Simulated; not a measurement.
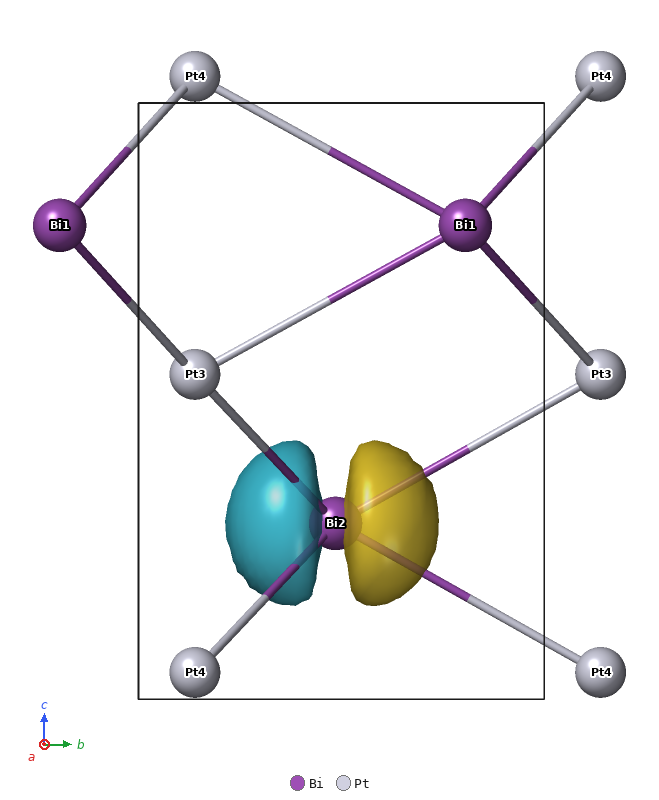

BiPt: one atom of the 4-atom cell (and its periodic copies) was moved a little. Density after less density before, yellow at +0.15 and cyan at −0.15 e/Å³, seen along the a axis; cell a = 4.32 Å, b = 4.31 Å, c = 5.49 Å, α = 90.00°, β = 90.00°, γ = 120.00°. The lobes lie largely inside the PAW sphere, where the density is a smoothed one.

Space group P6_3/mmc; the calculation finds a residual pressure of about 8 GPa at this fixed cell.

Theory: DFT PBE, scalar-relativistic, plane waves, PAW.

Which atom moved, and which way?

Answer. Bi2 moved towards the yellow lobe, to the right in the picture. In the run the shift was 0.05 Å along [1 2 0] in the axes of the cell drawn.

How much does the computed force on the atom change?

Answer. The force on it changes by 0.39 eV/Å along the move, against it: a stiffness of about 7.7 eV/Å² for this sublattice shift.

Run times: 45 s (moved atom) and 27 s (base cell), on 1 thread of Arm Neoverse V2 (shared host).
